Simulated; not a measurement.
**Two runs on SrLiH3**

System: SrLiH3 (Amm2, 5 atoms in the cell).
Method of run A: DFT, RPBE, plane waves, PAW, no spin polarisation.

The structure derives from a Materials Project entry. Text and figures count atoms from 1; the logs count them from 0 in places.

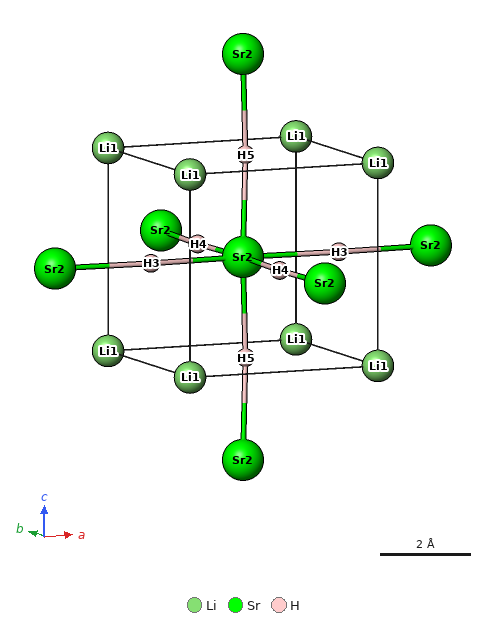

**Figure 1.** The input geometry (ball-and-stick view of the cell of the calculation, seen slightly off an axis; bonded neighbours outside the cell are drawn too; atoms are numbered from 1 in the order of the input).

## Input, run A
```yaml
crystal:
  lattice:
    - [4.592488988, 0.0, 0.0]
    - [0.0, 4.592488988, 0.0]
    - [0.0, 0.0, 4.592488988]
  atoms:
    - { symbol: Li, position: [0.0, 0.0, 0.0] }
    - { symbol: Sr, position: [0.5, 0.5, 0.5] }
    - { symbol: H, position: [0.0, 0.4769044591, 0.5] }
    - { symbol: H, position: [0.4769044591, 0.0, 0.5] }
    - { symbol: H, position: [0.5230955409, 0.5230955409, 0.0] }
basis:
  ecutwfc: 420
kpoints:
  mp_grid: { grid: [6, 6, 6] }
hamiltonian:
  xc: rpbe
scf:
  occupations: { method: gaussian, width: 0.05 }
  mixing: { algorithm: broyden, beta: 0.05, ndim: 8, preconditioner: ldos }
output:
  forces: true
  eigenvalues: true
  stress: true
relax:
  adjacent_minimum: "off"
  f_tol: 0.008
  max_steps: 80
  cell: { stress_tol: 0.08 }
```

Launched with:
```bash
dft run input.yaml --threads 2 --pin off --max-ram 5120MiB --backend cpu --events-out ev --progress --plain --runs-dir out
```

Hardware: 2 threads of Intel Xeon (Granite Rapids), 12 GiB of memory available, shared host.

## Output, shortened to warnings, some set-up lines, iterations and results (run A)
```
Basis set: ecut = 420 eV, 1863 PW (Γ), exchange–correlation on 64×64×64 points (8 copies of the dense FFT grid, shifted against one another)
Symmetry: 4 space group operations
k-points: 52 of 216 (time reversal used)
Initial density: superposition of atomic densities (neutral atoms: chi_scale 0, normalization atom), corrected by the library's trained network
[...]
SCF iter   1: F=—  HF=-3804.524416 eV  |F-HF|=—  |Δ(HF+E_count)|=         —  Δρ=3.65e-3  dr2=1.34e-2  ethr=1.77e-3  ⟨swp⟩=7.9  Hψ=5195  notcnv=0
SCF iter   2: F=—  HF=-3804.524596 eV  |F-HF|=—  |Δ(HF+E_count)|=   1.80e-4  Δρ=3.37e-3  dr2=1.10e-2  ethr=8.36e-5  ⟨swp⟩=1.6  Hψ=1203  notcnv=0  defer=7  κ⁻¹=1.0e0(r=1)
SCF iter   3: F=—  HF=-3804.523208 eV  |F-HF|=—  |Δ(HF+E_count)|=   1.39e-3  Δρ=1.19e-3  dr2=1.18e-3  ethr=6.89e-5  ⟨swp⟩=2.0  Hψ=972  notcnv=0  defer=7  κ⁻¹=3.9e-3(r=2)
SCF iter   4: F=—  HF=-3804.523533 eV  |F-HF|=—  |Δ(HF+E_count)|=   3.26e-4  Δρ=6.55e-4  dr2=2.93e-4  ethr=7.36e-6  ⟨swp⟩=2.1  Hψ=792  notcnv=0  defer=7  κ⁻¹=1.4e-4(r=3)
SCF iter   5: F=—  HF=-3804.524022 eV  |F-HF|=—  |Δ(HF+E_count)|=   4.89e-4  Δρ=2.12e-4  dr2=3.37e-5  ethr=1.83e-6  ⟨swp⟩=2.0  Hψ=943  notcnv=0  defer=7  κ⁻¹=6.8e-5(r=4)
[... 143 lines ...]
SCF iter   8: F=—  HF=-3805.468403 eV  |F-HF|=—  |Δ(HF+E_count)|=   2.14e-8  Δρ=1.52e-6  dr2=1.77e-9  ethr=1.98e-11  ⟨swp⟩=3.0  Hψ=984  notcnv=0  κ⁻¹=7.3e-7(r=7)
SCF iter   9: F=—  HF=-3805.468403 eV  |F-HF|=—  |Δ(HF+E_count)|=   1.12e-8  Δρ=3.96e-7  dr2=1.86e-10  ethr=1.11e-11  ⟨swp⟩=2.0  Hψ=987  notcnv=0  κ⁻¹=7.4e-8(r=8)
SCF iter  10: F=-3805.468403 eV  HF=-3805.468403 eV  |F-HF|=2.11e-10  |Δ(HF+E_count)|=  6.59e-11  Δρ=2.60e-7  dr2=6.12e-11  ethr=1.00e-12  ⟨swp⟩=5.0  Hψ=2189  notcnv=0
SCF 13 converged in 10 iterations: F = -3805.468403 eV  dr2 = 6.12e-11
relax step  13: F+E_penalty+E_count = -3805.46840322 eV  Δ(F+E_penalty+E_count) = +1.158e-4 eV  max|allowed force component| = 6.425e-3 eV/Å  Δτ_max = 0.0000 Å  P = -0.007 …
basis re-selected at this cell: Δ(F+E_penalty+E_count) = +1.158e-4 eV, ΔP = -0.012 GPa vs the last step (what re-selecting the basis moved, of the pressure what is left beyond the Pulay correction that the steps carried, after the strain that the cell walked since its last selection, with what the …
SCF converged after 10 iterations
Stability not checked: this state was not tested for a lower state beside it, because the mixer in use, unlike msr1, does not test its closes by its own steps (another_mixer; see scf.mixing.algorithm and scf.lower_state_search)
Free energy (F): -3805.468403 eV
Harris-Foulkes:  -3805.468403 eV  (|F-HF|=2.11e-10)
Internal energy: -3805.468403 eV  (E = F + TS)
E sigma→0 (E₀):  -3805.468403 eV
Fermi energy:    3.027927 eV
--- Per-component energies (eV) ---
  E_band       = -233.808714
  E_kinetic    = 306.939854
  E_local      = -948.486857  (includes V_loc(G=0)·N_el)
  E_nonlocal   = 171.770643
  E_hartree    = 250.633212
  E_xc         = -211.972629
  E_vxc        = -210.784573  (∫ρ·V_xc dr)
  E_paw        = -2723.788709  (= ΣΔE_a)
  E_vpaw       = -54.510792  (= ΣTr[D̂ρ^β])
  E_aug_tail   = -0.003511  (compensation charges beyond the density's cutoff)
  E_ewald      = -650.493527
  E_core_change = -0.066880  (= ΣΔE_core)
  E_smearing   = -0.000000  (= −TS)
  E_closure    = 0.000000  (closes the sum)
  Σ components = -3805.468403   (vs F -3805.468403, Δ=0.00e0)
--- Forces (eV/Å), atoms counted from 1 ---
  atom   1  Li     0.00137792     0.00137792     0.00000000
  atom   2  Sr    -0.00134712    -0.00134712    -0.00000000
  atom   3  H     -0.00642505     0.00332520    -0.00000000
  atom   4  H      0.00332520    -0.00642505    -0.00000000
  atom   5  H      0.00306796     0.00306796     0.00000000
  max |Σ_I F_I| component: 1.10e-6 eV/Å
--- Stress (GPa, compression-positive) ---
        0.004232      -0.066155      -0.000000
       -0.066155       0.004232       0.000000
       -0.000000       0.000000      -0.030269
  P = ⅓ Tr σ = -0.0073 GPa (-0.073 kbar)
--- Relaxed structure (12 steps of the walk, 11 accepted, 1 SCFs on fresh bases) ---
[...]
```

The input of run B differs as follows (lines with − go, lines with + come):
```diff
-  xc: rpbe
+  xc: pbesol
-  mixing: { algorithm: broyden, beta: 0.05, ndim: 8, preconditioner: ldos }
+  write_density: true
+  write_potential: true
+  elf: true
+  volumetric_format: npy
```

How does run B compare with run A?

The total energies belong to different methods, so their difference says nothing on which is more stable or more accurate. The gap on the mesh goes from 1.86 to 1.36 eV. The volume per atom goes from 16.49 to 15.01 Å³. The functional changes from RPBE to PBEsol. The SCF takes 78 iterations over all geometry steps against 127.

## Output, shortened to warnings, some set-up lines, iterations and results (run B)
```
Basis set: ecut = 420 eV, 1863 PW (Γ), exchange–correlation on 64×64×64 points (8 copies of the dense FFT grid, shifted against one another)
Symmetry: 4 space group operations
k-points: 52 of 216 (time reversal used)
Initial density: superposition of atomic densities (neutral atoms: chi_scale 0, normalization atom), corrected by the library's trained network
[...]
SCF iter   1: F=—  HF=-3742.339302 eV  |F-HF|=—  |Δ(HF+E_count)|=         —  Δρ=6.03e-3  dr2=3.40e-2  ethr=1.77e-3  ⟨swp⟩=7.5  Hψ=5101  notcnv=0
SCF iter   2: F=—  HF=-3742.331916 eV  |F-HF|=—  |Δ(HF+E_count)|=   7.39e-3  Δρ=2.43e-3  dr2=6.29e-3  ethr=2.12e-4  ⟨swp⟩=1.6  Hψ=1166  notcnv=0  defer=12
SCF iter   3: F=—  HF=-3742.330589 eV  |F-HF|=—  |Δ(HF+E_count)|=   1.33e-3  Δρ=2.46e-4  dr2=1.04e-4  ethr=3.93e-5  ⟨swp⟩=2.0  Hψ=775  notcnv=0  defer=14
SCF iter   4: F=—  HF=-3742.330643 eV  |F-HF|=—  |Δ(HF+E_count)|=   5.39e-5  Δρ=6.98e-5  dr2=3.19e-6  ethr=6.50e-7  ⟨swp⟩=2.4  Hψ=916  notcnv=0  defer=14
SCF iter   5: F=—  HF=-3742.330619 eV  |F-HF|=—  |Δ(HF+E_count)|=   2.34e-5  Δρ=1.73e-5  dr2=2.37e-7  ethr=1.99e-8  ⟨swp⟩=2.0  Hψ=958  notcnv=0  defer=14
[... 96 lines ...]
SCF iter   3: F=—  HF=-3743.304075 eV  |F-HF|=—  |Δ(HF+E_count)|=   3.52e-5  Δρ=5.16e-6  dr2=1.25e-8  ethr=8.28e-9  ⟨swp⟩=2.0  Hψ=832  notcnv=0
SCF iter   4: F=—  HF=-3743.304075 eV  |F-HF|=—  |Δ(HF+E_count)|=   1.38e-8  Δρ=9.86e-7  dr2=3.63e-10  ethr=7.82e-11  ⟨swp⟩=2.1  Hψ=1043  notcnv=0
SCF iter   5: F=-3743.304075 eV  HF=-3743.304075 eV  |F-HF|=1.27e-11  |Δ(HF+E_count)|=  7.43e-10  Δρ=1.72e-7  dr2=1.78e-11  ethr=1.00e-12  ⟨swp⟩=9.0  Hψ=3789  notcnv=0
SCF 14 converged in 5 iterations: F = -3743.304075 eV  dr2 = 1.78e-11
relax step  14: F+E_penalty+E_count = -3743.30407473 eV  Δ(F+E_penalty+E_count) = +2.097e-3 eV  max|allowed force component| = 3.082e-3 eV/Å  Δτ_max = 0.0000 Å  P = -0.010 …
basis re-selected at this cell: Δ(F+E_penalty+E_count) = +2.097e-3 eV, ΔP = -0.031 GPa vs the last step (what re-selecting the basis moved, of the pressure what is left beyond the Pulay correction that the steps carried, after the strain that the cell walked since its last selection, with what the …
SCF converged after 5 iterations
Free energy (F): -3743.304075 eV
Harris-Foulkes:  -3743.304075 eV  (|F-HF|=1.27e-11)
Internal energy: -3743.304075 eV  (E = F + TS)
E sigma→0 (E₀):  -3743.304075 eV
Fermi energy:    3.244518 eV
--- Per-component energies (eV) ---
  E_band       = -223.640599
  E_kinetic    = 306.777523
  E_local      = -916.865960  (includes V_loc(G=0)·N_el)
  E_nonlocal   = 174.229290
  E_hartree    = 238.288653
  E_xc         = -208.441486
  E_vxc        = -209.353481  (∫ρ·V_xc dr)
  E_paw        = -2665.391998  (= ΣΔE_a)
  E_vpaw       = -55.001927  (= ΣTr[D̂ρ^β])
  E_aug_tail   = -0.003355  (compensation charges beyond the density's cutoff)
  E_ewald      = -672.031089
  E_core_change = 0.134347  (= ΣΔE_core)
  E_smearing   = -0.000000  (= −TS)
  E_closure    = -0.000000  (closes the sum)
  Σ components = -3743.304075   (vs F -3743.304075, Δ=0.00e0)
--- Forces (eV/Å), atoms counted from 1 ---
  atom   1  Li     0.00013505     0.00013505     0.00000000
  atom   2  Sr    -0.00075483    -0.00075483     0.00000000
  atom   3  H      0.00179643    -0.00308225     0.00000000
  atom   4  H     -0.00308225     0.00179643     0.00000000
  atom   5  H      0.00190544     0.00190544     0.00000000
  max |Σ_I F_I| component: 1.55e-7 eV/Å
--- Stress (GPa, compression-positive) ---
        0.013487      -0.055397       0.000000
       -0.055397       0.013487       0.000000
        0.000000       0.000000      -0.057062
  P = ⅓ Tr σ = -0.0100 GPa (-0.100 kbar)
--- Relaxed structure (13 steps of the walk, 12 accepted, 1 SCFs on fresh bases) ---
  F+E_penalty+E_count = -3743.30407473 eV   max|allowed force component| = 3.082e-3 eV/Å   (the final SCF, on the basis selected at the relaxed cell)
  cell:  # Å, volume = 75.0689 Å³
    - [4.4953004609135165, -0.4108093228701423, 0.0]
[...]
```

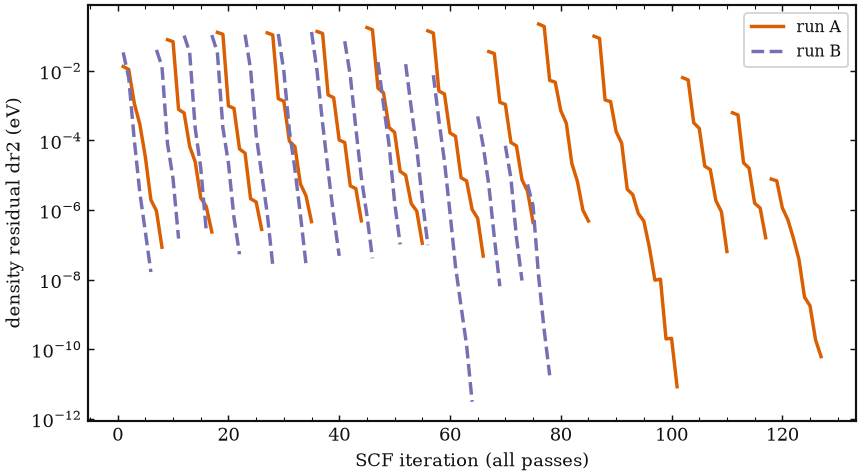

**Figure 2.** Convergence of the two runs: density residual dr2 against the SCF iteration. A break in a curve parts two SCF passes. Run A takes 127 iterations in all, and run B takes 78.

## The two runs side by side

| quantity | run A | run B |
| --- | --- | --- |
| outcome | converged | converged |
| free energy per atom (eV) | −761.0937 | −748.6608 |
| gap on the mesh (eV) | 1.86 | 1.36 |
| pressure (GPa) | −0.01 | −0.01 |
| volume per atom (Å³) | 16.49 | 15.01 |
| largest force (eV/Å) | 0.007 | 0.004 |
| SCF iterations | 127 | 78 |
| irreducible k-points | 52 | 52 |
| wall time (shared host) | 38 s | 32 s |
